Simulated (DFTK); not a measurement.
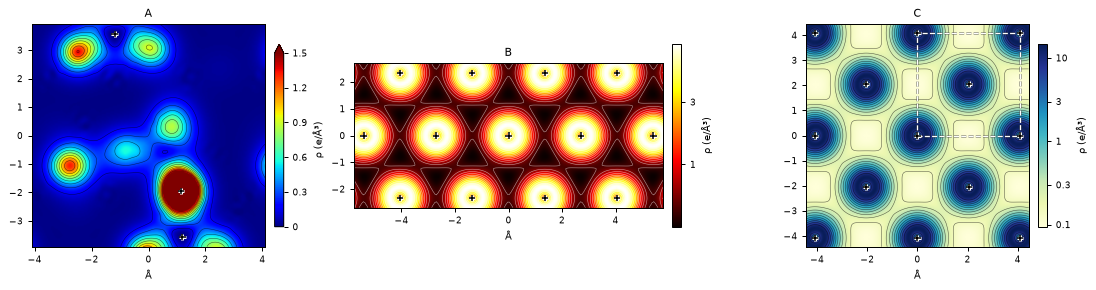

The valence charge density (pseudo) of 3 systems, each on a plane through atoms (crosses mark nuclei in the plane).

Method: Kohn-Sham DFT of a periodic cell, PBE, dojo.nc.sr.PBE.v0_4_1.standard.upf in DFTK.

System 1: SiO2, the (111) plane of the conventional cell. Space group P6₂22; a cell that goes back to a database of computed crystals (as listed there, or changed since), not necessarily the ambient phase; computed pressure about 4 GPa in this cell.

```cif
data_structure
_symmetry_space_group_name_H-M 'P 1'
_symmetry_Int_Tables_number 1
_cell_length_a 5.0611
_cell_length_b 5.0611
_cell_length_c 5.5405
_cell_angle_alpha 90.000
_cell_angle_beta 90.000
_cell_angle_gamma 120.000
_cell_volume 122.90
loop_
_atom_site_label
_atom_site_type_symbol
_atom_site_fract_x
_atom_site_fract_y
_atom_site_fract_z
_atom_site_occupancy
Si1 Si 0.50000 0.00000 0.00000 1
Si2 Si 0.50000 0.50000 0.33333 1
Si3 Si 0.00000 0.50000 0.66667 1
O1 O 0.41726 0.20863 0.16667 1
O2 O 0.79137 0.20863 0.83333 1
O3 O 0.20863 0.41726 0.50000 1
O4 O 0.58274 0.79137 0.16667 1
O5 O 0.20863 0.79137 0.83333 1
O6 O 0.79137 0.58274 0.50000 1
```

System 2: Ag, the (010) plane of the conventional cell. Space group Fm-3m; computed pressure about 4 GPa in this cell.

```cif
data_structure
_symmetry_space_group_name_H-M 'P 1'
_symmetry_Int_Tables_number 1
_cell_length_a 4.0855
_cell_length_b 4.0855
_cell_length_c 4.0855
_cell_angle_alpha 90.000
_cell_angle_beta 90.000
_cell_angle_gamma 90.000
_cell_volume 68.19
loop_
_atom_site_label
_atom_site_type_symbol
_atom_site_fract_x
_atom_site_fract_y
_atom_site_fract_z
_atom_site_occupancy
Ag1 Ag 0.00000 0.00000 0.00000 1
Ag2 Ag 0.50000 0.50000 0.00000 1
Ag3 Ag 0.50000 0.00000 0.50000 1
Ag4 Ag 0.00000 0.50000 0.50000 1
```

System 3: Ir, the (111) plane of the conventional cell. Space group Fm-3m; computed pressure about 10 GPa in this cell.

```
Ir
1.0
     3.83120    0.00000    0.00000
     0.00000    3.83120    0.00000
     0.00000    0.00000    3.83120
Ir
4
Direct
  0.00000 0.00000 0.00000
  0.50000 0.50000 0.00000
  0.50000 0.00000 0.50000
  0.00000 0.50000 0.50000
```

### Which map belongs to which system?

Panel A is system 1, SiO2: the plane holds Si and O. Si–O (1.61 Å): ρ is about 1.2 e/Å³ halfway. Panel B is system 3, Ir: the plane holds Ir. Ir–Ir (2.71 Å): ρ at the midpoint is about 0.46 e/Å³. Panel C is system 2, Ag: the plane holds Ag. Ag–Ag (2.89 Å): the density is about 0.22 e/Å³ at the midpoint.

Run times: 3 timed runs behind this (PBE single point) took 65 s to 24 min of wall time each, on one thread of various AMD EPYC and Intel Xeon processors. Launch command: `julia --threads=1 run.jl`. The hosts were shared, so the times are rough.
